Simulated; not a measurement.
# TiAl3 (Pmm2): single point with PBEsol

Aim: the single point of TiAl3 with PBEsol.

Program: an electronic-structure code. These are calculated values, not measurements. Logs are shortened: lines on timing, memory, paths and dates and some standing lists are left out, and cuts for length are marked.

## Step 1: The cell of the first run

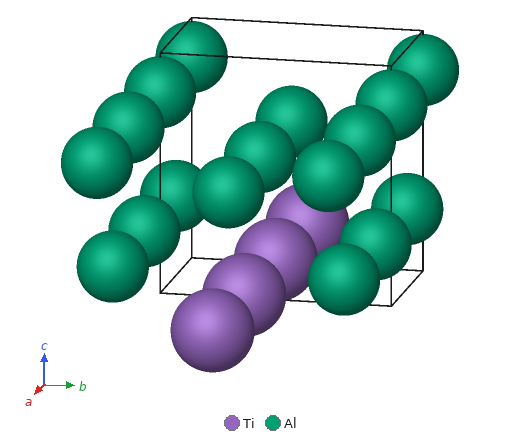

The structure, seen slightly off an axis (titanium purple, aluminium teal).

The cell comes from a database or a generator and needn't be the stable form of this composition.

## Step 2: Single point, PBEsol (strain_z_fixed_volume = 0)

Input file input.yaml:

```yaml
crystal:
  lattice:
    - [2.839677, 0.0, 0.0]
    - [0.0, 4.681264, 0.0]
    - [0.0, 0.0, 4.900742]
  atoms:
    - { symbol: Ti, position: [0.0, 0.5, 0.165916] }
    - { symbol: Al, position: [0.0, 0.0, 0.8359] }
    - { symbol: Al, position: [0.5, 0.0, 0.330912] }
    - { symbol: Al, position: [0.5, 0.5, 0.667271] }
kpoints:
  mp_grid: { grid: [9, 6, 6] }
scf:
  occupations: { method: fermi_dirac, width: 0.05 }
hamiltonian:
  xc: pbesol
  pseudopotentials: { kind: all_electron, lapw: { basis_error: 0.002 } }
output:
  forces: true
  stress: true
  eigenvalues: true
```

Potentials or basis: all-electron LAPW, scalar-relativistic.

Command:

```
$ dft run input.yaml --threads 2 --pin off --max-ram 8192MiB --backend cpu --events-out ev --progress --plain --runs-dir out
```

Standard output:

```text
Warning: RAYON_NUM_THREADS=2 ignored (pool sized by the plan → 2); use --threads N
LAPW: plane waves up to 7.461 Å⁻¹, error target 2.0e-3 eV per atom; small_component_spin mean_spin; Al in spheres of 1.405 Å, 11 of its electrons in bands, Dirac shells []; Ti in spheres of 1.420 Å, 12 of its electrons in bands, Dirac shells [] (how accurate: hamiltonian.pseudopotentials.lapw.basis_error, Limitations)
Engine: dft, aarch64-unknown-linux-gnu
Pseudopotentials: kind: all_electron
Pseudopotential: Ti, LAPW, valence charge 12, lapw/all_electron/scalar/gaussian/Ti, Koelling and Harmon's equation, gaussian nucleus
Pseudopotential: Al, LAPW, valence charge 11, lapw/all_electron/scalar/gaussian/Al, Koelling and Harmon's equation, gaussian nucleus
Functional definition: PBEsol
  exchange = pbesol_x
  correlation = pbesol_c
Crystal: 4 atoms, lattice volume = 65.147 Å³
Basis set: ecut = 212.07650321376133 eV, 467 PW (Γ), exchange–correlation at level 2
Bands: 27, of which v1, the nominal top of the filled ones, is band 23 counted from 1 (22 counted from 0)
Symmetry: 4 space group operations
Space group: Pmm2 (ITA 25), of the structure as read, at distance tolerance 4.0e-5 Å
k-points: 80 of 324 (time reversal used)
Non-local potential: Ti, projectors of the file, none
Non-local potential: Al, projectors of the file, none
Initial density: superposition of atomic densities (chi_scale 0.1, normalization cell, long waves kept (reshape's long-wave potential 0.00 eV rms))
Initial wavefunctions: plane waves of lowest kinetic energy (no species holds an atomic orbital)
Functional: x = pbesol(κ = 0.804, μ = 0.12345679012345678), c = pbesol(β = 0.046)
iter 1 solved again at ethr=3.20e-3 eV; its pass at ethr=1.00e-1 eV (dr2=1.44e0 eV) is discarded
SCF iter   1: F=—  HF=-42992.726020 eV  |F-HF|=—  |Δ(HF+E_count)|=         —  Δρ=2.48e-2  dr2=1.44e0  ethr=3.20e-3  ⟨swp⟩=2.0  Hψ=15132  notcnv=0
preconditioner: auto → Kerker (q_TF=auto, 2.565 Å⁻¹)  [metal: Δε(μ)=0.005 eV  Ē_g=5.259 eV  σ=0.050 eV  W_gap=0.02  n_scr=16 (ndim 8)  ℏωp=16.6 eV  f_vac=0.000  D(μ)=2.25/eV (n_scr^D=10)]
SCF iter   2: F=—  HF=-42992.412739 eV  |F-HF|=—  |Δ(HF+E_count)|=   3.13e-1  Δρ=1.36e-2  dr2=3.34e-1  ethr=3.20e-3  ⟨swp⟩=2.0  Hψ=6722  notcnv=0  defer=1
SCF iter   3: F=—  HF=-42992.360012 eV  |F-HF|=—  |Δ(HF+E_count)|=   5.27e-2  Δρ=1.21e-2  dr2=4.26e-1  ethr=7.43e-4  ⟨swp⟩=2.5  Hψ=6770  notcnv=0
iter 4 solved again at ethr=2.35e-5 eV; its pass at ethr=7.43e-4 eV (dr2=1.06e-2 eV) is discarded
SCF iter   4: F=—  HF=-42992.288903 eV  |F-HF|=—  |Δ(HF+E_count)|=   7.11e-2  Δρ=3.70e-3  dr2=1.06e-2  ethr=2.35e-5  ⟨swp⟩=2.0  Hψ=11300  notcnv=0
SCF iter   5: F=—  HF=-42992.281711 eV  |F-HF|=—  |Δ(HF+E_count)|=         —  Δρ=1.02e-3  dr2=1.55e-3  ethr=2.35e-5  ⟨swp⟩=2.7  Hψ=6532  notcnv=0
the basis was enlarged: its passes take 215.0 KiB over the memory plan, 2 of 2 planned eigensolver slots
SCF iter   6: F=—  HF=-42992.280937 eV  |F-HF|=—  |Δ(HF+E_count)|=   7.74e-4  Δρ=4.01e-4  dr2=3.57e-4  ethr=3.43e-6  ⟨swp⟩=2.1  Hψ=6410  notcnv=0
SCF iter   7: F=—  HF=-42992.280875 eV  |F-HF|=—  |Δ(HF+E_count)|=   6.19e-5  Δρ=8.32e-5  dr2=5.42e-6  ethr=7.94e-7  ⟨swp⟩=2.0  Hψ=6404  notcnv=0
SCF iter   8: F=—  HF=-42992.280875 eV  |F-HF|=—  |Δ(HF+E_count)|=   3.03e-7  Δρ=3.65e-5  dr2=1.66e-6  ethr=1.20e-8  ⟨swp⟩=2.3  Hψ=6442  notcnv=0
SCF iter   9: F=—  HF=-42992.280874 eV  |F-HF|=—  |Δ(HF+E_count)|=   2.63e-7  Δρ=1.44e-5  dr2=3.54e-7  ethr=3.70e-9  ⟨swp⟩=2.1  Hψ=6410  notcnv=0
SCF iter  10: F=-42992.280874 eV  HF=-42992.280874 eV  |F-HF|=3.94e-8  |Δ(HF+E_count)|=   8.06e-8  Δρ=4.61e-6  dr2=3.48e-8  ethr=7.87e-10  ⟨swp⟩=2.0  Hψ=6403  notcnv=0
SCF 1 converged in 10 iterations: F = -42992.280874 eV  dr2 = 3.48e-8
SCF converged after 10 iterations
Free energy (F): -42992.280874 eV
Harris-Foulkes:  -42992.280874 eV  (|F-HF|=3.94e-8)
Internal energy: -42992.258920 eV  (E = F + TS)
E sigma→0 (E₀):  -42992.269897 eV
Entropy (-TS):   -0.021954 eV (-5.488 meV/atom)
Fermi energy:    10.804046 eV
--- Per-component energies (eV) ---
  E_band       = -1637.018913
  E_kinetic    = 43245.950900
  E_xc         = -2603.887789
  E_electrostatic = -83634.322032  (all electrons and nuclei)
  E_smearing   = -0.021954  (= −TS)
  E_closure    = 0.000000  (closes the sum)
  E_atoms      = -42971.821526  (free atoms, spherical and without spin; not in F)
  Σ components = -42992.280874   (vs F -42992.280874, Δ=0.00e0)
  Basis errors (estimates in eV, not in F): energy 1.5e-4 per atom: plane waves 5.4e-5 (4.1e-5 summed), levels above the bands 1.3e-25, relativity 7.9e-9, radial functions 1.0e-4, core shells 4.3e-8; eigenvalues (radial functions only) 3.2e-6; not estimated: angular momenta, meshes, grids; target (lapw.basis_error) 2.0e-3; muffin-tin radii Al 1.405 Å, Ti 1.420 Å
--- Forces (eV/Å), atoms counted from 1 ---
  atom   1  Ti     0.00000000     0.00000000    -0.04074797
  atom   2  Al     0.00000000     0.00000000     0.04869342
  atom   3  Al     0.00000000     0.00000000     0.00500807
  atom   4  Al     0.00000000     0.00000000    -0.01294779
  max |Σ_I F_I| component: 5.73e-6 eV/Å
--- Stress (GPa, compression-positive) ---
       -4.479171       0.000000       0.000000
        0.000000      -1.263178       0.000000
        0.000000       0.000000      -1.525834
  P = ⅓ Tr σ = -2.4227 GPa (-24.227 kbar)
--- Band table (eV; the first three rows and the last of 80) ---
  k-point 0: bands = ["-91.9352", "-91.6357", "-91.6012", "-53.6212", "-53.6141", "-53.6062", "-53.3504", "-53.3110", "-53.2985", "-53.2880", "-53.2739", "-53.2417", "-45.4397", "-21.8769", "-21.8733", "-21.5109", "0.6863", "5.7414", "6.9843", "7.3268", "8.1773", "10.0375", "10.4392", "13.1516", "13.2203", "13.5156", "13.6031"]
  k-point 1: bands = ["-91.9352", "-91.6357", "-91.6012", "-53.6212", "-53.6141", "-53.6062", "-53.3504", "-53.3110", "-53.2986", "-53.2880", "-53.2739", "-53.2417", "-45.4396", "-21.8768", "-21.8740", "-21.5109", "0.8544", "4.8491", "7.2305", "7.3487", "9.0713", "9.9692", "10.3131", "12.8430", "13.1225", "13.2234", "13.4317"]
  k-point 2: bands = ["-91.9352", "-91.6357", "-91.6012", "-53.6212", "-53.6139", "-53.6062", "-53.3504", "-53.3110", "-53.2987", "-53.2880", "-53.2739", "-53.2417", "-45.4396", "-21.8768", "-21.8752", "-21.5110", "1.3323", "3.5707", "7.3953", "7.7947", "9.5530", "9.8310", "10.2994", "13.0607", "13.0667", "13.1821", "13.2297"]
  k-point 79: bands = ["-91.9342", "-91.6347", "-91.6002", "-53.6338", "-53.6129", "-53.6050", "-53.3495", "-53.3235", "-53.3005", "-53.2974", "-53.2732", "-53.2405", "-45.3867", "-21.9432", "-21.8274", "-21.8215", "6.4657", "6.7044", "6.7096", "8.3994", "8.4417", "8.5135", "9.5807", "11.0148", "11.8072", "12.8622", "13.2515"]
```

Wall time 22 s (2 threads of Arm Neoverse V2, shared host); peak memory 0.43 GiB.

Results:

```yaml
Free_energy: -42992.2809 eV
Pressure: -2.4 GPa
Largest_force: 0.049 eV/Å
Band_gap_on_the_k_mesh: none (metal or under the smearing width)
```

Forces on the atoms (eV/Å):
```
Ti   0.000  0.000 -0.041
Al   0.000  0.000  0.049
Al   0.000  0.000  0.005
Al   0.000  0.000 -0.013
```
